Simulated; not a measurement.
Si₃₂Au (cell charge +1, with a compensating background) (cell with a defect)

Input file:

```
crystal:
  lattice:
    - [-5.4338342044, -5.4338342044, 5.4338342044]
    - [5.4338342044, -5.4338342044, -5.4338342044]
    - [5.4338342044, 5.4338342044, 5.4338342044]
  atoms:
    - { symbol: Si, position: [0.25, 0.75, 0.75] }
    - { symbol: Si, position: [0.0, 0.75, 0.0] }
    - { symbol: Si, position: [0.5, 0.5, 0.75] }
    - { symbol: Si, position: [0.25, 0.5, 0.0] }
    - { symbol: Si, position: [0.0, 0.5, 0.25] }
    - { symbol: Si, position: [0.75, 0.75, 0.25] }
    - { symbol: Si, position: [0.5, 0.75, 0.5] }
    - { symbol: Si, position: [0.0, 0.0, 0.75] }
    - { symbol: Si, position: [0.75, 0.25, 0.75] }
    - { symbol: Si, position: [0.5, 0.25, 0.0] }
    - { symbol: Si, position: [0.25, 0.25, 0.25] }
    - { symbol: Si, position: [0.0, 0.25, 0.5] }
    - { symbol: Si, position: [0.75, 0.5, 0.5] }
    - { symbol: Si, position: [0.75, 0.0, 0.0] }
    - { symbol: Si, position: [0.5, 0.0, 0.25] }
    - { symbol: Si, position: [0.25, 0.0, 0.5] }
    - { symbol: Si, position: [0.25, 0.75, 0.5] }
    - { symbol: Si, position: [0.0, 0.75, 0.75] }
    - { symbol: Si, position: [0.5, 0.5, 0.5] }
    - { symbol: Si, position: [0.25, 0.5, 0.75] }
    - { symbol: Si, position: [0.0, 0.5, 0.0] }
    - { symbol: Si, position: [0.75, 0.75, 0.0] }
    - { symbol: Si, position: [0.5, 0.75, 0.25] }
    - { symbol: Si, position: [0.0, 0.0, 0.5] }
    - { symbol: Si, position: [0.75, 0.25, 0.5] }
    - { symbol: Si, position: [0.5, 0.25, 0.75] }
    - { symbol: Si, position: [0.25, 0.25, 0.0] }
    - { symbol: Si, position: [0.0, 0.25, 0.25] }
    - { symbol: Si, position: [0.75, 0.5, 0.25] }
    - { symbol: Si, position: [0.75, 0.0, 0.75] }
    - { symbol: Si, position: [0.5, 0.0, 0.0] }
    - { symbol: Si, position: [0.25, 0.0, 0.25] }
    - { symbol: Au, position: [0.0036714962, 0.0158743384, 0.0126860394] }
total_charge: 1
basis:
  ecutwfc: 420
  xc_grid: 2
kpoints:
  mp_grid: { grid: [2, 2, 2], shift: [0.5, 0.5, 0.5] }
hamiltonian:
  xc: pbesol
scf:
  occupations: { method: gaussian, width: 0.02 }
output:
  forces: true
  stress: false
  eigenvalues: true
  write_density: true
  write_potential: true
  elf: true
  volumetric_format: npy
relax:
  adjacent_minimum: "off"
  f_tol: 0.02
  max_steps: 60
```

Launched as:

```sh
dft run input.yaml --threads 8 --pin off --max-ram 20480MiB --backend cpu --events-out ev --progress --plain --runs-dir out
```

The fields are those of the relaxed geometry.

Method: DFT PBEsol, scalar-relativistic, plane waves, PAW.

Predict the valence pseudo-density and electron localisation function between the atoms.

Si–Si (2.32 Å): ρ at the midpoint is about 0.57 e/Å³; the ELF peaks at about 0.95 between the atoms.
Si–Au (2.50 Å): ρ at the midpoint is about 0.49 e/Å³; the ELF peaks at about 0.55 in the valence shell of Si, 0.9 Å from its nucleus, and drops to about 0.30 between the two atoms.
Si–Si (2.43 Å): ρ is about 0.5 e/Å³ halfway; the ELF peaks at about 0.95 between the atoms.
Si–Au (2.76 Å): ρ is about 0.32 e/Å³ halfway; the ELF peaks at about 0.60 in the valence shell of Si, 0.9 Å from its nucleus, and drops to about 0.25 between the two atoms; no localised pair shows between them.

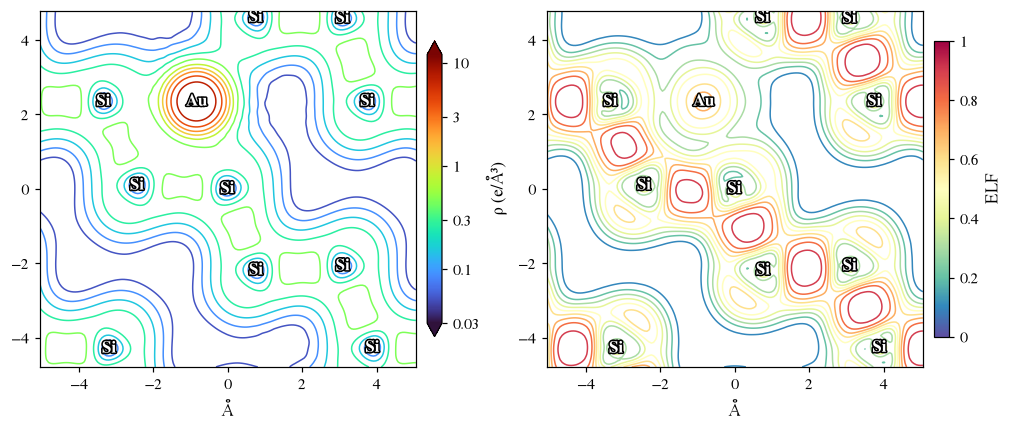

Computed valence pseudo-density and electron localisation function on the (010) plane of the calculation cell, in this order. 

Core electrons are frozen (PAW), and the valence fields are smoothed inside the atomic spheres.

The PBEsol relaxation behind this (33 atoms in its input) took 17 s of wall time on 8 threads of Intel Xeon 6975P-C (Granite Rapids), with a peak memory of 1.7 GiB. The host was shared, so the time is rough. The program was a development build.
